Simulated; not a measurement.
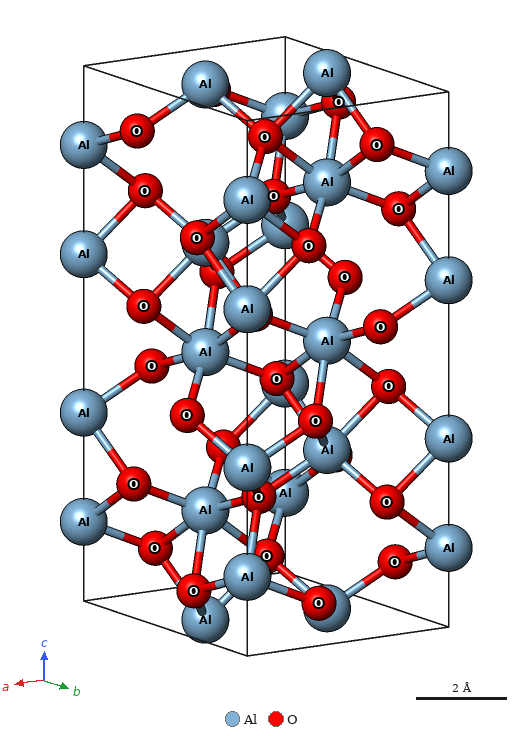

View from a general direction, drawn as a ball-and-stick model. The wireframe shows the conventional unit cell.

Al₂O₃, space group R-3c (No. 167), a = 4.77 Å, b = 4.77 Å, c = 13.01 Å, α = 90.00°, β = 90.00°, γ = 120.00°.

Results below were computed with an electronic-structure code, DFT PBEsol, scalar-relativistic, plane waves, PAW; the settings were an energy cutoff of 420 eV, k-points about 0.26 Å⁻¹ apart, Gaussian smearing of 0.02 eV, no spin polarisation.

> What is the band gap, if any?

An insulator at this level, with a gap of 6.03 eV on the k-mesh (the true edges may lie between mesh points, so the gap can be somewhat smaller).

The structure comes from a structure listed in the Materials Project. Atoms and cell were optimised with DFT PBEsol, scalar-relativistic, plane waves, PAW.

Cost: the PBEsol cell relaxation behind this (10 atoms in its input) took 8 s of wall time on 8 threads of Arm Neoverse V1, with a peak memory of 0.51 GiB. The host was shared, and the program was a development build.
